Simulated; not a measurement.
**Two runs on Ti**

System: Ti (1 atom in the cell).
Method of run A: DFT, PBE, all-electron LAPW, scalar-relativistic, no spin polarisation.

The structure derives from a Materials Project entry. Text and figures count atoms from 1; the logs count them from 0 in places.

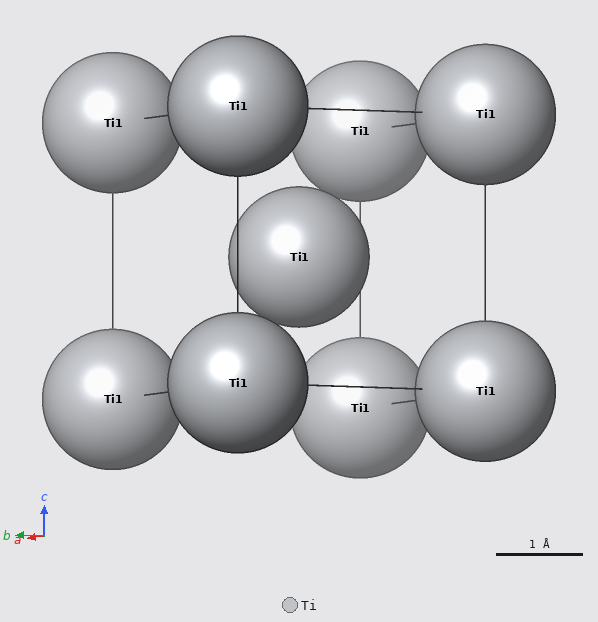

Fig. 1: The structure (spheres-only view of the cell 2 times as large as that of the calculation, set on its symmetry axes, seen at an oblique angle; atoms are numbered from 1 in the order of the input).

**Input, run A**
```yaml
crystal:
  lattice:
    - [-1.6258179727, 1.6258179727, 1.6258179727]
    - [1.6258179727, -1.6258179727, 1.6258179727]
    - [1.6258179727, 1.6258179727, -1.6258179727]
  atoms:
    - { symbol: Ti, position: [0.0, 0.0, 0.0] }
kpoints:
  mp_grid: { grid: [18, 18, 18] }
  band_path:
    path:
      - [0.0, 0.0, 0.0]
      - [0.5, -0.5, 0.5]
      - [0.0, 0.0, 0.5]
      - [0.0, 0.0, 0.0]
      - [0.25, 0.25, 0.25]
      - [0.5, -0.5, 0.5]
      - [0.25, 0.25, 0.25]
      - [0.0, 0.0, 0.5]
    npoints: 5
scf:
  occupations: { method: fermi_dirac, width: 0.05 }
hamiltonian:
  xc: pbe
  pseudopotentials: { kind: all_electron, lapw: { basis_error: 0.001 } }
output:
  forces: true
  stress: true
  eigenvalues: true
```

Command:
```bash
dft run input.yaml --threads 1 --pin off --max-ram 2048MiB --backend cpu --events-out ev --progress --plain --runs-dir out
```

Hardware: 1 thread of Intel Xeon (Granite Rapids), 64 GiB of memory available, shared host.

**Output, shortened to warnings, some set-up lines, iterations and results (run A)**
```
Basis set: ecut = 231.96159514959612 eV, 141 PW (Γ), exchange–correlation at level 2
Symmetry: 48 space group operations
k-points: 195 of 5832
Initial density: superposition of atomic densities (chi_scale 0.1, normalization cell)
[...]
SCF iter   1: F=—  HF=-23233.387042 eV  |F-HF|=—  |Δ(HF+E_count)|=         —  Δρ=2.35e-2  dr2=7.13e-2  ethr=5.89e-4  ⟨swp⟩=2.8  Hψ=14376  notcnv=0
SCF iter   2: F=—  HF=-23233.245022 eV  |F-HF|=—  |Δ(HF+E_count)|=   1.42e-1  Δρ=1.16e-3  dr2=1.15e-4  ethr=9.68e-7  ⟨swp⟩=2.9  Hψ=10898  notcnv=0
SCF iter   3: F=—  HF=-23233.229070 eV  |F-HF|=—  |Δ(HF+E_count)|=   1.60e-2  Δρ=2.82e-3  dr2=1.01e-3  ethr=9.61e-7  ⟨swp⟩=3.1  Hψ=7056  notcnv=0
SCF iter   4: F=—  HF=-23233.229028 eV  |F-HF|=—  |Δ(HF+E_count)|=   4.15e-5  Δρ=1.82e-4  dr2=3.80e-6  ethr=9.61e-7  ⟨swp⟩=2.0  Hψ=5742  notcnv=0
SCF iter   5: F=—  HF=-23233.229030 eV  |F-HF|=—  |Δ(HF+E_count)|=   2.02e-6  Δρ=3.34e-5  dr2=1.36e-7  ethr=3.17e-8  ⟨swp⟩=2.2  Hψ=5776  notcnv=0
SCF iter   6: F=-23233.229030 eV  HF=-23233.229030 eV  |F-HF|=8.77e-9  |Δ(HF+E_count)|=   4.05e-7  Δρ=3.21e-6  dr2=1.15e-9  ethr=1.13e-9  ⟨swp⟩=2.2  Hψ=5785  notcnv=0
SCF 1 converged in 6 iterations: F = -23233.229030 eV  dr2 = 1.15e-9
NSCF: frozen V_eff on 36 k-points
SCF converged after 6 iterations
Free energy (F): -23233.229030 eV
Harris-Foulkes:  -23233.229030 eV  (|F-HF|=8.77e-9)
Internal energy: -23233.210423 eV  (E = F + TS)
E sigma→0 (E₀):  -23233.219726 eV
Entropy (-TS):   -0.018606 eV (-18.606 meV/atom)
Fermi energy:    13.706093 eV
--- Per-component energies (eV) ---
  E_band       = -149.612931
  E_kinetic    = 23457.636989
  E_xc         = -1148.178666
  E_electrostatic = -45542.668746  (all electrons and nuclei)
  E_smearing   = -0.018606  (= −TS)
  E_closure    = 0.000000  (closes the sum)
  E_atoms      = -23226.621050  (free atoms, spherical and without spin; not in F)
  Σ components = -23233.229030   (vs F -23233.229030, Δ=0.00e0)
  Basis errors (estimates in eV, not in F): energy 1.2e-4 per atom: plane waves 1.0e-4 (5.4e-5 summed), levels above the bands 6.7e-72, relativity 9.4e-9, radial functions 1.5e-5, core shells 5.5e-8; eigenvalues (radial functions only) 1.0e-6; not estimated: angular momenta, meshes, grids; target …
--- Forces (eV/Å), atoms counted from 1 ---
  atom   1  Ti    -0.00000000    -0.00000000     0.00000000
  max |Σ_I F_I| component: 9.04e-31 eV/Å
--- Stress (GPa, compression-positive) ---
        0.424301      -0.000000       0.000000
       -0.000000       0.424301      -0.000000
        0.000000      -0.000000       0.424301
  P = ⅓ Tr σ = 0.4243 GPa (4.243 kbar)
```

For run B the input was changed thus:
```diff
-  occupations: { method: fermi_dirac, width: 0.05 }
+  occupations: { method: tetrahedron_uncorrected }
+  dispersion: d3bj
```

Predict how the results change.

The total energies belong to different models, so their difference says nothing on which is more stable or more accurate. The pressure goes from 0.42 to −5.49 GPa. The number of SCF iterations is the same.

**Output, shortened to warnings, some set-up lines, iterations and results (run B)**
```
Basis set: ecut = 231.96159514959612 eV, 141 PW (Γ), exchange–correlation at level 2
Symmetry: 48 space group operations
k-points: 195 of 5832
Initial density: superposition of atomic densities (chi_scale 0.1, normalization cell)
[...]
SCF iter   1: F=—  HF=-23233.974360 eV  |F-HF|=—  |Δ(HF+E_count)|=         —  Δρ=2.36e-2  dr2=7.18e-2  ethr=5.94e-4  ⟨swp⟩=2.8  Hψ=14372  notcnv=0
SCF iter   2: F=—  HF=-23233.832599 eV  |F-HF|=—  |Δ(HF+E_count)|=   1.42e-1  Δρ=1.21e-3  dr2=1.31e-4  ethr=1.10e-6  ⟨swp⟩=3.0  Hψ=12261  notcnv=0
SCF iter   3: F=—  HF=-23233.816389 eV  |F-HF|=—  |Δ(HF+E_count)|=   1.62e-2  Δρ=2.84e-3  dr2=1.03e-3  ethr=1.09e-6  ⟨swp⟩=3.1  Hψ=7872  notcnv=0
SCF iter   4: F=—  HF=-23233.816346 eV  |F-HF|=—  |Δ(HF+E_count)|=   4.30e-5  Δρ=1.58e-4  dr2=2.72e-6  ethr=1.09e-6  ⟨swp⟩=2.0  Hψ=6435  notcnv=0
SCF iter   5: F=—  HF=-23233.816347 eV  |F-HF|=—  |Δ(HF+E_count)|=   5.16e-7  Δρ=4.49e-5  dr2=2.54e-7  ethr=2.26e-8  ⟨swp⟩=3.0  Hψ=7113  notcnv=0
SCF iter   6: F=-23233.816346 eV  HF=-23233.816346 eV  |F-HF|=1.53e-8  |Δ(HF+E_count)|=   5.62e-7  Δρ=4.70e-6  dr2=2.61e-9  ethr=2.12e-9  ⟨swp⟩=2.0  Hψ=6440  notcnv=0
SCF 1 converged in 6 iterations: F = -23233.816346 eV  dr2 = 2.61e-9
NSCF: frozen V_eff on 36 k-points
SCF converged after 6 iterations
Free energy (F): -23233.816346 eV
Harris-Foulkes:  -23233.816346 eV  (|F-HF|=1.53e-8)
Internal energy: -23233.816313 eV  (E = F + TS)
E sigma→0 (E₀):  -23233.816346 eV
Entropy (-TS):   -0.000033 eV (-0.033 meV/atom)
Fermi energy:    13.705341 eV
--- Per-component energies (eV) ---
  E_band       = -149.609621
  E_kinetic    = 23457.637574
  E_xc         = -1148.179006
  E_electrostatic = -45542.667296  (all electrons and nuclei)
  E_disp       = -0.607585  (pairwise vdW)
  E_smearing   = -0.000033  (= −TS)
  E_closure    = 0.000000  (closes the sum)
  E_atoms      = -23226.621050  (free atoms, spherical and without spin; not in F)
  Σ components = -23233.816346   (vs F -23233.816346, Δ=0.00e0)
  Basis errors (estimates in eV, not in F): energy 1.2e-4 per atom: plane waves 1.0e-4 (5.4e-5 summed), levels above the bands 0.0e0, relativity 9.4e-9, radial functions 1.5e-5, core shells 5.5e-8; eigenvalues (radial functions only) 1.0e-6; not estimated: angular momenta, meshes, grids; target …
--- Forces (eV/Å), atoms counted from 1 ---
  atom   1  Ti    -0.00000000    -0.00000000     0.00000000
  max |Σ_I F_I| component: 6.90e-31 eV/Å
--- Stress (GPa, compression-positive) ---
       -5.493087      -0.000000      -0.000000
       -0.000000      -5.493087      -0.000000
       -0.000000      -0.000000      -5.493087
  P = ⅓ Tr σ = -5.4931 GPa (-54.931 kbar)
```

**The two runs side by side**

| quantity | run A | run B |
| --- | --- | --- |
| outcome | converged | converged |
| free energy per atom (eV) | −23233.2290 | −23233.8163 |
| energy per atom, smearing taken to zero (eV) | −23233.2197 | −23233.8163 |
| pressure (GPa) | 0.42 | −5.49 |
| largest force (eV/Å) | 0.000 | 0.000 |
| SCF iterations | 6 | 6 |
| irreducible k-points | 195 | 195 |
| plane waves at Γ | 141 | 141 |
| wall time (shared host) | 4.9 s | 4.5 s |

For run B: The cell is under a tension of 5.5 GPa at this level, so it is not at its volume of zero pressure.
